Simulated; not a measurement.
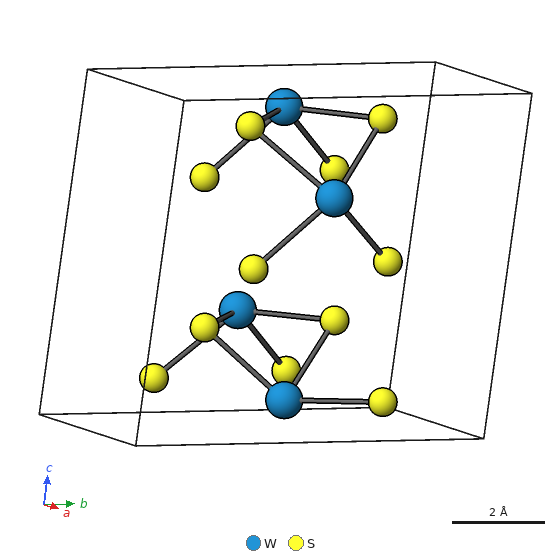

Figure: ball-and-stick view slightly off an axis. The lines enclose the supercell; boundary atoms appear with their images. The host is WS2, in a cell of 15 sites, and the cell carries a charge of -2.

> How does this supercell depart from the perfect host?

A tungsten vacancy. Around the empty site lie six S at about 2.4 to 2.6 Å.

The numbers come from DFT PBE, scalar-relativistic, plane waves, PAW, using a basis cut at 420 eV, k-mesh 4×3×4, Gaussian smearing of 0.01 eV, collinear spins.

> Is there a net spin in the supercell?

Yes, a net moment of 0.5 μB per cell in this solution, though bands are partly filled on the k-mesh, so it needn't be a moment of the defect.

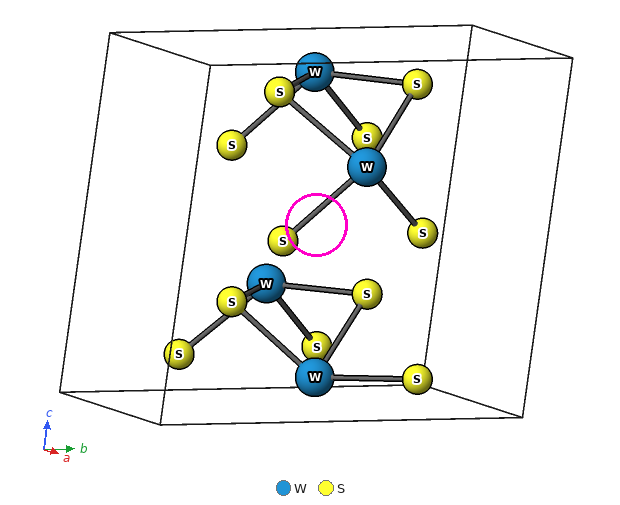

The same cell with a ring at the defect's site.

The atoms were relaxed in the host's cell with the program, DFT PBE, scalar-relativistic, plane waves, PAW.

The PBE relaxation behind this (14 atoms in its input) needed 97 s of wall time on 4 threads of Arm Neoverse V2, with a peak memory of 1.2 GiB. The machine was shared, so the time is rough. The program was a development build.
